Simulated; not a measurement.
System: LiC.

```cif
data_structure
_symmetry_space_group_name_H-M 'P 1'
_symmetry_Int_Tables_number 1
_cell_length_a 3.6520
_cell_length_b 4.8312
_cell_length_c 5.4344
_cell_angle_alpha 90.000
_cell_angle_beta 90.000
_cell_angle_gamma 90.000
_cell_volume 95.88
loop_
_atom_site_label
_atom_site_type_symbol
_atom_site_fract_x
_atom_site_fract_y
_atom_site_fract_z
_atom_site_occupancy
Li1 Li 0.00000 0.50000 0.23780 1
Li2 Li 0.50000 0.00000 0.73780 1
Li3 Li 0.50000 0.00000 0.26220 1
Li4 Li 0.00000 0.50000 0.76220 1
C1 C 0.00000 0.13021 0.00000 1
C2 C 0.50000 0.63021 0.50000 1
C3 C 0.00000 0.86979 0.00000 1
C4 C 0.50000 0.36979 0.50000 1
```

Space group Immm.

Theory: DFT, PBE, plane-wave PAW, default files, scalar-relativistic.

### What can the converged valence pseudo-density and electron localisation function tell about the bonding?

C–C (1.26 Å): ρ is about 2.8 e/Å³ halfway; the ELF peaks at about 0.90 between the atoms.
Li–C (2.20 Å): the density is about 0.28 e/Å³ at the midpoint; the ELF peaks at about 0.95 in the valence shell of C, 0.8 Å from its nucleus, and is about 0.85 at the midpoint.

### Does the calculation give a band gap?

It is gapped, with a Kohn–Sham gap of 3.4 eV at the computed k-points (the band edges may lie off the mesh, which would make the gap smaller).

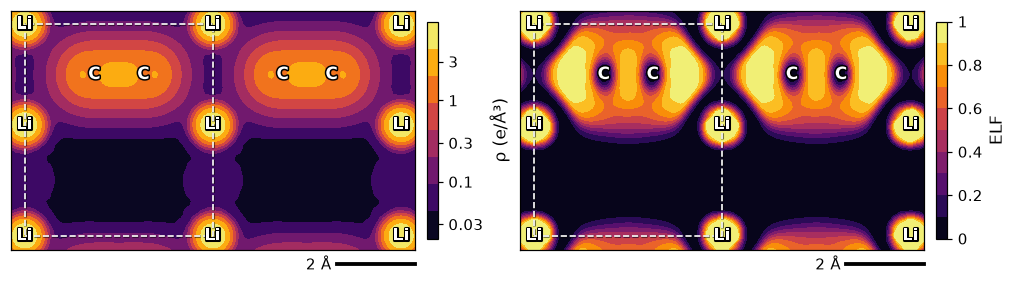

Computed valence pseudo-density and electron localisation function on the (100) plane of the conventional cell, in this order. 

In a PAW calculation such maps are meaningful between the atoms, not at the nuclei.

The run behind this (4 atoms in its input) needed 12 s of wall time on one thread of Intel Xeon Platinum 8488C (Sapphire Rapids). Launch command: `dft run input.yaml --threads 1 --pin off --max-ram 2560MiB --backend cpu --events-out ev --progress --plain --runs-dir out`. The host was shared with other jobs. The program was a development build.
